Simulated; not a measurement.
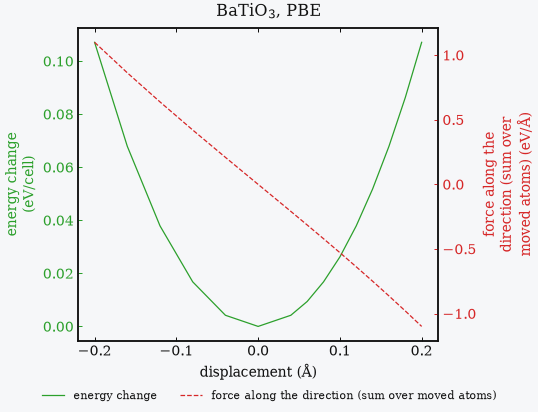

Calculation: one atom of a crystal moved along a line, all else fixed, by plane-wave density functional theory with PAW datasets, free energies less that of the undisturbed cell; scalar-relativistic. Level: PBE, no spin polarisation.

wave cutoff 420 eV; k mesh 8×8×8; occupations Gaussian; smearing width 0.05 eV; k shift (0, 0, 0) (mesh steps); start relaxed; moved atom 3; direction (0, −0.7071, −0.7071) (Cartesian unit vector).

Starting cell:
```yaml
crystal:
  lattice:
    - [4.01925, 0.00000, 0.00000]
    - [0.00000, 4.01925, 0.00000]
    - [0.00000, 0.00000, 4.01925]
  atoms:
    - { symbol: Ba, position: [0.50000, 0.50000, 0.50000] }
    - { symbol: Ti, position: [0.00000, 0.00000, 0.00000] }
    - { symbol: O, position: [0.50000, 0.00000, 0.00000] }
    - { symbol: O, position: [0.00000, 0.50000, 0.00000] }
    - { symbol: O, position: [0.00000, 0.00000, 0.50000] }
```

**Figure.** Energy change and force along the direction (sum over moved atoms) against displacement for BaTiO₃, space group Pm-3m (No. 221).

The points at displacement −0.16, −0.08, 0.04, 0.12 and 0.2 follow from computed ones by symmetry.

The energy rises on both sides of the starting structure, which is therefore the lowest of these points. The energy change is 0.1071 eV/cell at displacement −0.20 Å and 0.1071 eV/cell at 0.20 Å; the lowest computed point is at displacement 0.00 Å (0.0000 eV/cell), and no other minimum shows. The force along the direction (sum over moved atoms) falls from 1.10 eV/Å at displacement −0.20 Å to −1.10 eV/Å at 0.20 Å, and changes sign near 0.00 Å. The harmonic force constant k (E = k x²/2 near the start) is 5.21 eV/Å².

Run times: 10 of the runs behind this (PBE single point; inputs of 5 atoms) took 4.6 to 24 s of wall time each (median 18 s), on one thread of Arm Neoverse V2. Launch command: `dft run input.yaml --threads 1 --pin off --max-ram 2560MiB --backend cpu --events-out ev --progress --plain --runs-dir out`. The hosts were shared, and the program was a development build.
